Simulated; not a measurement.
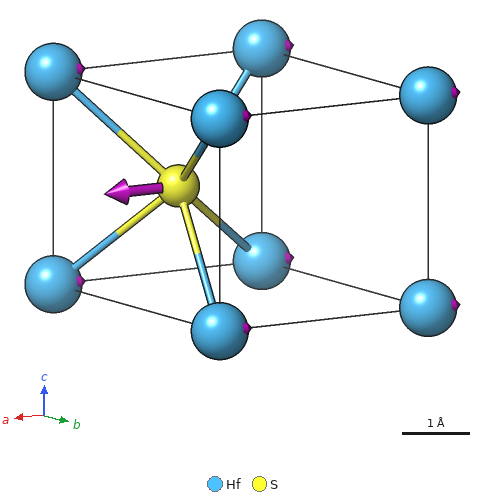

Normal modes of crystalline HfS relaxed at 5 GPa, space group P-6m2 (No. 187), at the zone centre. The optical levels lie at 332, 335 (×2) cm⁻¹. One mode is drawn. The purple arrows give the relative displacements of the atoms. The picture is a ball-and-stick view of the cell of the calculation, seen from a free direction.

These are results of an electronic-structure code, DFT PBEsol, scalar-relativistic, plane waves, PAW, not measurements. (plane-wave cutoff 420 eV; k-point mesh 12 × 12 × 12; occupations fermi dirac; smearing width 0.15 eV; target pressure 5 GPa; no spin polarisation)

The frequencies depend somewhat on the k-mesh and the smearing.

Q: To which level does it belong?

A: The level at 335 cm⁻¹. This is the E′ mode (doubly degenerate; one member of the set is drawn), the highest optical level, infrared- and Raman-active by symmetry. The S sublattice moves against the Hf sublattice, along a; the kinetic energy is shared as S 85 %, Hf 15 %. In this calculation the crystal has no gap, so free carriers would screen its infrared response.

Timing: the PBEsol phonon run behind this took 97 s on one thread of Arm Neoverse V1, with a peak memory of 0.86 GiB. The command was `dft run input.yaml --threads 1 --pin off --max-ram 3072MiB --backend cpu --events-out ev --progress --plain --runs-dir out`. The host was shared, so the time is rough. The program was a development build.
